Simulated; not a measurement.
# Calculations on BaTiO₃

### Relaxation

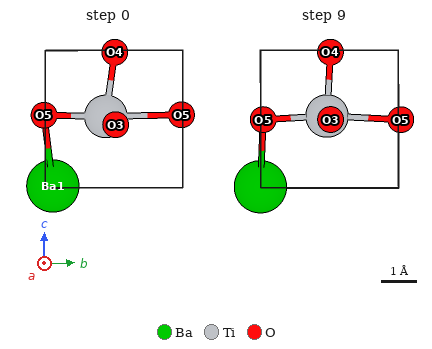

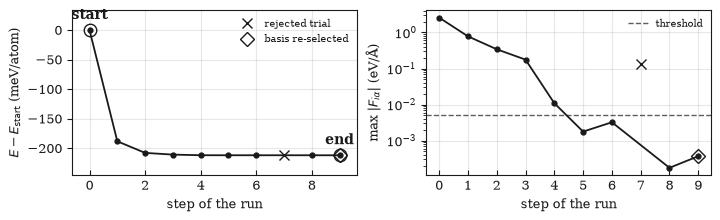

First and last geometry of a relaxation of crystalline BaTiO3 (set up in P1), with the history of the run. The picture is a ball-and-stick view of the cell of the calculation, seen along the a axis.

Case: cure: more steps.

All numbers below come from DFT r2SCAN, scalar-relativistic, plane waves, PAW. Settings: plane-wave cutoff 500 eV; k-point mesh 6 × 6 × 6; occupations gaussian; smearing width 0.02 eV; no spin polarisation; cell and atoms relaxed; force threshold 0.005 eV/Å; at most 100 steps.

Q: Did the run converge, and what did it change?

A: It converged. The Ba atom moves most relative to the cell: 0.26 Å along [1 −3 0]. By element the largest moves are Ba 0.26 Å, O 0.25 Å, Ti 0.17 Å. The drawn cell changes as follows: a 3.984 → 4.023 Å (+1.0 %), b = c 4.018 → 4.024 Å (+0.1 %), α 89.8° → 90.2°, β 90.0° → 89.8°, γ 90.0° → 90.2°; the volume changes by +1.3 %. Some distances before and after: Ba–O 2.605 → 2.926 Å, Ba–O 3.131 → 2.843 Å, Ba–O 3.059 → 2.777 Å, Ba–Ti 3.790 → 3.513 Å. Bond angles that change, for instance: Ba–O–Ti 81.4° → 96.2°, Ba–O–Ti 98.7° → 83.9°, O–Ti–O 158.4° → 171.3°. The space group (tolerance 0.01 Å) goes from P1 (No. 1) to R3m (No. 160). After 7 accepted moves (9 points after the start) the energy has fallen by 212 meV per atom. The largest force component goes from 2.6 to 0.00037 eV/Å. Pressure: 8.12 GPa at the start and −0.01 GPa at the end. The line search rejected the trial step at point 7 of the run, counted from 0. The SCF was repeated once at an unchanged geometry on a basis and grid sized afresh for the cell, which shifted the energy by 0.1 meV per atom at most.

```csv
step,"E − E(0), meV/atom","largest force component, eV/Å","pressure, GPa","volume, Å³/atom",note
0,0.00,2.5963,8.12,12.867,
1,-188.22,0.7837,-0.46,13.260,
2,-207.82,0.3424,-0.26,13.125,
3,-210.74,0.1765,-0.08,12.947,
4,-211.80,0.0109,0.04,13.029,
5,-211.83,0.0018,0.01,13.029,
6,-211.84,0.0032,-0.02,13.031,
7,-211.60,0.1322,0.33,13.041,rejected
8,-211.84,0.0002,0.00,13.030,
9,-211.91,0.0004,-0.01,13.030,"same geometry, new basis"
```

### Relaxation

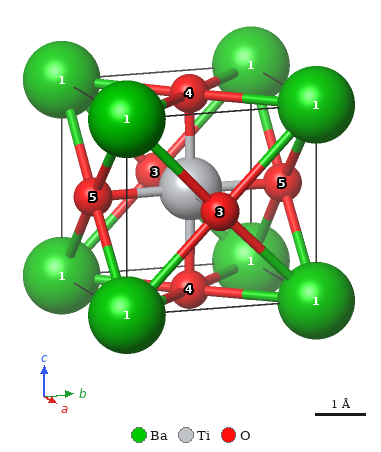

A crystal of BaTiO3 (set up in Amm2), before the relaxation. The picture is a ball-and-stick view of the cell of the calculation, seen slightly off an axis.

Level of theory: DFT r2SCAN, scalar-relativistic, plane waves, PAW.

Input file:
```yaml
crystal:
  lattice:
    - [3.9841, 0.0, 0.0]
    - [0.0, 2.83705, 2.8458]
    - [0.0, -2.83705, 2.8458]
  atoms:
    - { symbol: Ba, position: [0.0, 0.0, 0.0] }
    - { symbol: Ti, position: [0.5, 0.5079, 0.5079] }
    - { symbol: O, position: [0.0, 0.4921, 0.4921] }
    - { symbol: O, position: [0.5, 0.50251, 0.99371] }
    - { symbol: O, position: [0.5, 0.99371, 0.50251] }
basis:
  ecutwfc: 500
kpoints:
  mp_grid: { grid: [8, 8, 8] }
hamiltonian:
  xc: r2scan
scf:
  occupations: { method: gaussian, width: 0.02 }
output:
  forces: true
  stress: true
  eigenvalues: true
  write_density: true
  write_potential: true
  elf: true
  volumetric_format: npy
relax:
  adjacent_minimum: "off"
  f_tol: 0.005
  max_steps: 80
  cell: { stress_tol: 0.05 }
```

Launched with:
```bash
dft run input.yaml --threads 2 --pin off --max-ram 5120MiB --backend cpu --events-out ev --progress --plain --runs-dir out
```

Where does the relaxation end?

Answer. The energy falls by 8.0 meV per atom in 9 accepted moves (11 points after the start). Largest force component: 0.22 eV/Å at the start, 0.00046 eV/Å at the end. Pressure: −1.31 GPa at the start and 0.00 GPa at the end. The line search rejected the trial step at point 9 of the run, counted from 0. At 1 point the geometry stayed and the basis and grid were re-selected for the new cell (energy shift of 0.1 meV per atom at most each time). The atom that moves furthest relative to the cell is Ti2 (0.092 Å along [0 1 1]). By element the largest moves are Ti 0.092 Å, O 0.066 Å, Ba 0.048 Å. The volume changes by +1.2 %, with a 3.984 → 3.963 Å (−0.5 %), b = c 4.018 → 4.053 Å (+0.9 %), α 89.8° → 89.7°. Among the contacts that change: Ti2–O4 2.066 → 2.208 Å, Ti2–O4 (another image) 1.952 → 1.852 Å, Ba1–O3 2.891 → 2.978 Å, Ba1–O4 2.822 → 2.879 Å. Among the angles between lasting bonds that change: O4–Ti2–O5 91.1° → 97.2°, Ti2–O3–Ti2 174.8° → 168.9°, O3–Ti2–O3 174.8° → 168.9°. The run took 3.3 min on 2 threads of Intel(R) Xeon(R) Processor @ 2.70GHz, with other jobs on the host, peak memory 0.63 GiB.

After the run, drawn alike:

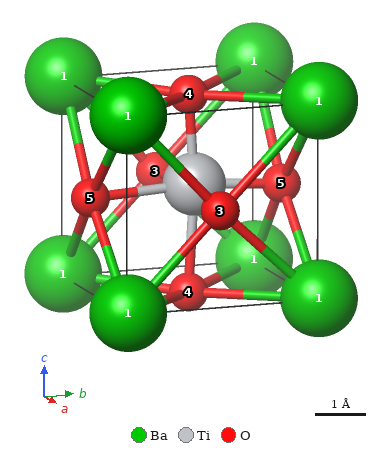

### Scan

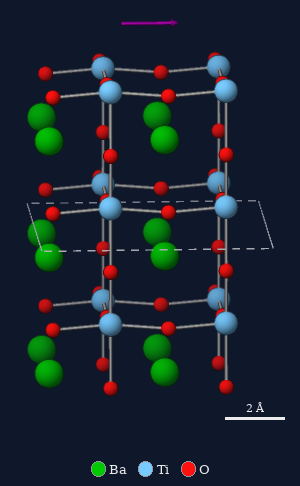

Energy scan for a crystal of BaTiO3 (Amm2), in which the crystal above a cut along the (0 1 1) plane of the conventional cell (between a plane of Ba/O below and one of O/Ti above, 1.95 Å apart) is slid rigidly by fractions of an in-plane lattice vector 3.96 Å long (a generalised stacking fault). One cut stands in each cell, which starts 12.2 Å high; nothing is relaxed, and the dashed outline marks the cut, the arrow on top the direction of slip. The picture shows the perfect crystal around the cut (dashed). The picture is a ball-and-stick view of the layers on both sides of the cut, seen from the side, nearly along the cut plane.

Theory: DFT r2SCAN, scalar-relativistic, plane waves, PAW. (plane-wave cutoff 500 eV; k-point mesh 6 × 6 × 2; occupations gaussian; smearing width 0.05 eV; no spin polarisation). Energies (free energies at the smearing named) are counted from the relaxed crystal.

Input
```yaml
crystal:
  lattice:
    - [0.0, 2.8579801945, -2.8741509136]
    - [-3.9633322398, 0.0, 0.0]
    - [0.0, 8.5739405836, 8.6224527407]
  atoms:
    - { symbol: Ba, position: [0.9917350825, 0.0, 0.0027549725] }
    - { symbol: Ba, position: [0.9917350825, 0.0, 0.3360883058] }
    - { symbol: Ba, position: [0.9917350825, 0.0, 0.6694216392] }
    - { symbol: Ti, position: [0.4761792923, 0.5, 0.1746069026] }
    - { symbol: Ti, position: [0.4761792923, 0.5, 0.5079402359] }
    - { symbol: Ti, position: [0.4761792923, 0.5, 0.8412735692] }
    - { symbol: O, position: [0.5098031321, 1.0, 0.163398956] }
    - { symbol: O, position: [0.5098031321, 1.0, 0.4967322893] }
    - { symbol: O, position: [0.5098031321, 1.0, 0.8300656226] }
    - { symbol: O, position: [0.0199926378, 0.5, 0.1646433816] }
    - { symbol: O, position: [0.0199926378, 0.5, 0.4979767149] }
    - { symbol: O, position: [0.0199926378, 0.5, 0.8313100483] }
    - { symbol: O, position: [0.5060698552, 0.5, 0.3266691207] }
    - { symbol: O, position: [0.5060698552, 0.5, 0.6600024541] }
    - { symbol: O, position: [0.5060698552, 0.5, 0.9933357874] }
basis:
  ecutwfc: 500
kpoints:
  mp_grid: { grid: [6, 6, 2] }
hamiltonian:
  xc: r2scan
scf:
  occupations: { method: gaussian, width: 0.05 }
output:
  forces: true
  stress: true
  eigenvalues: true
```

Run as
```bash
dft run input.yaml --threads 2 --pin off --max-ram 5120MiB --backend cpu --events-out ev --progress --plain --runs-dir out
```

**Predict the energy profile (the slip: 0.00, 0.10, 0.20, 0.30, 0.40, 0.50, 0.60, 0.70, 0.80, 0.90, 1.00).**

```
slip (fraction of the lattice vector)  γ (mJ/m²)
                                 0.00          0
                                 0.10        406
                                 0.20       1607
                                 0.30       3427
                                 0.40       5255
                                 0.50       6067
                                 0.60       5255
                                 0.70       3427
                                 0.80       1607
                                 0.90        406
                                 1.00          0
```

Points that are alike by symmetry were computed once.

The curve starts and ends at zero, since a full lattice vector restores the crystal. Its highest computed point is 6067 mJ/m² at slip 0.50, which the unstable stacking-fault energy of this rigid path equals or slightly exceeds. No local minimum shows among the points, so there is no metastable fault on this line. The path is symmetric about half-way. Relaxation across the fault would lower the values.

As a plot (hollow markers are points alike by symmetry):

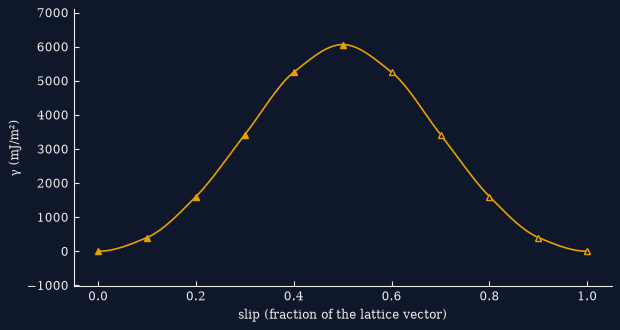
